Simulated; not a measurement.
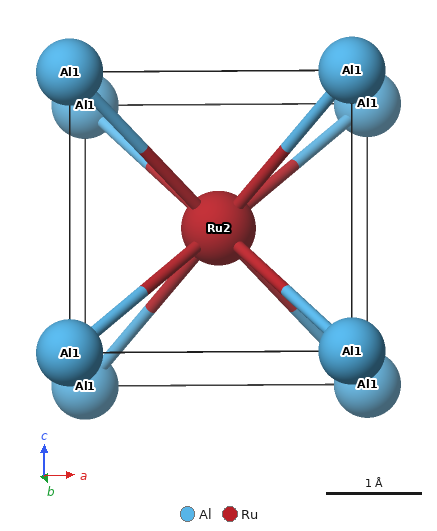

This is a crystal of AlRu (set up in Pm-3m). The picture is a ball-and-stick view of the cell of the calculation, seen from a free direction.

All numbers below come from DFT PBEsol, scalar-relativistic, plane waves, PAW. (plane-wave cutoff 420 eV; k-point mesh 18 × 18 × 18; occupations gaussian; smearing width 0.1 eV; no spin polarisation)

The variant: Equal strain along all axes, −3.0 %, is applied. Symmetry leaves the atoms no freedom, so this is a single point.

Input
```yaml
crystal:
  lattice:
    - [2.8870250208, 0.0, 0.0]
    - [0.0, 2.8870250208, 0.0]
    - [0.0, 0.0, 2.8870250208]
  atoms:
    - { symbol: Al, position: [0.0, 0.0, 0.0] }
    - { symbol: Ru, position: [0.5, 0.5, 0.5] }
basis:
  ecutwfc: 420
kpoints:
  mp_grid: { grid: [18, 18, 18] }
hamiltonian:
  xc: pbesol
scf:
  occupations: { method: gaussian, width: 0.1 }
output:
  forces: true
  stress: true
  eigenvalues: true
```

Run as
```bash
dft run input.yaml --threads 1 --pin off --max-ram 2560MiB --backend cpu --events-out ev --progress --plain --runs-dir out
```

### What does the calculation give for the changed structure?

Near-neighbour distances before and after: Al–Ru 2.578 → 2.500 Å. The space group stays Pm-3m (No. 221). Energy change: +80.2 meV per atom. The pressure goes from −0.1 to 24.4 GPa. All forces vanish by symmetry.

Drawn alike, the variant:

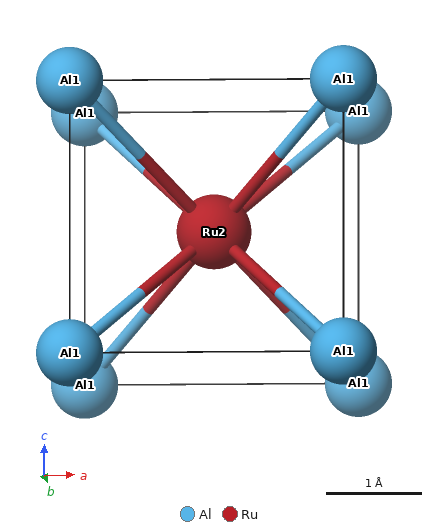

Of two of the runs behind this (PBEsol single point; inputs of 2 atoms), the shorter took 2.2 s of wall time and the longer 3.8 s, on one thread of Arm Neoverse V1 or Intel Xeon 6975P-C (Granite Rapids). The hosts were shared with other jobs. The program was a development build.
